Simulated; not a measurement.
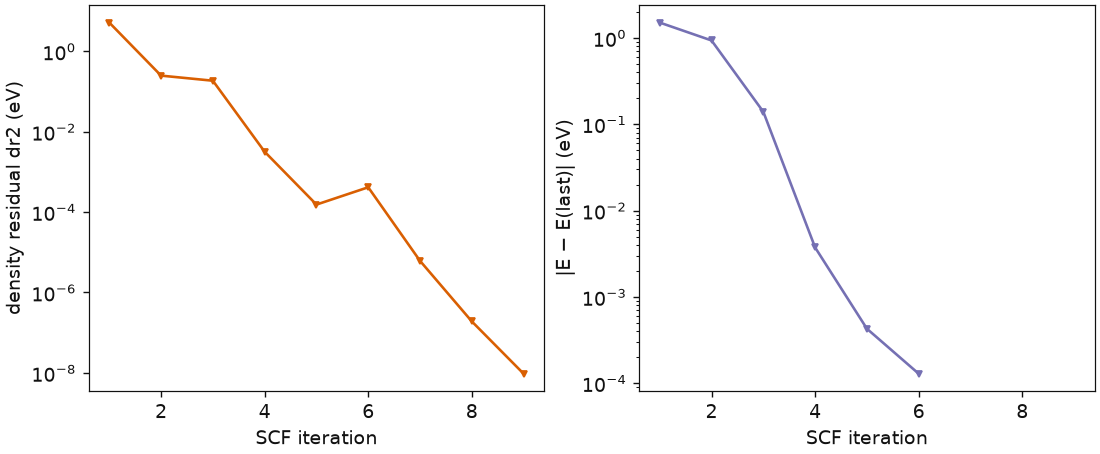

The plot shows the SCF iterations of a calculation: density residual dr2, distance of the Harris–Foulkes energy from its last value. Energy differences below 3 × 10⁻⁶ eV aren't drawn.

BN (slab, 2 atoms in the cell), run with an electronic-structure code.

```
crystal:
  lattice:
    - [2.50875422, 0.0014369821, 0.0]
    - [1.2531178371, 2.1733719166, 0.0]
    - [0.0, 0.0, 26.0]
  atoms:
    - { symbol: B, position: [0.4999824925, 0.4999824925, 0.5] }
    - { symbol: "N", position: [0.8333175175, 0.8333175175, 0.5] }
  periodic: [true, true, false]
basis:
  ecutwfc: 420
kpoints:
  mp_grid: { grid: [10, 10, 1] }
hamiltonian:
  xc: pbe
  dispersion: d3bj
  hubbard: { sites: [{ species: "N", l: p, u_eff: 20.0 }] }
scf:
  occupations: { method: gaussian, width: 0.02 }
  max_iter: 50
output:
  forces: true
  eigenvalues: true
  stress: true
efield:
  axis: 3
  amplitude: 0.1
```

Command:
```bash
dft run input.yaml --threads 1 --pin off --max-ram 3072MiB --backend cpu --events-out ev --progress --plain --runs-dir out
```

Q: Was self-consistency reached?

A: The run converged; it took 9 iterations. The residual comes down, with one marked jump up, by a factor of about 3, at step 6.

Q: What is the residual at the start and at the end?

A: It starts near 5 and ends near 10⁻⁸ eV.

Q: Is anything amiss with this input?

A: The input holds a fault (an enormous or negative U). The SCF closed all the same, which doesn't make the results meaningful for the real system.

Run time: the run behind this (2 atoms in its input) took 8.2 s of wall time on one thread (processor not recorded). The program was a development build.
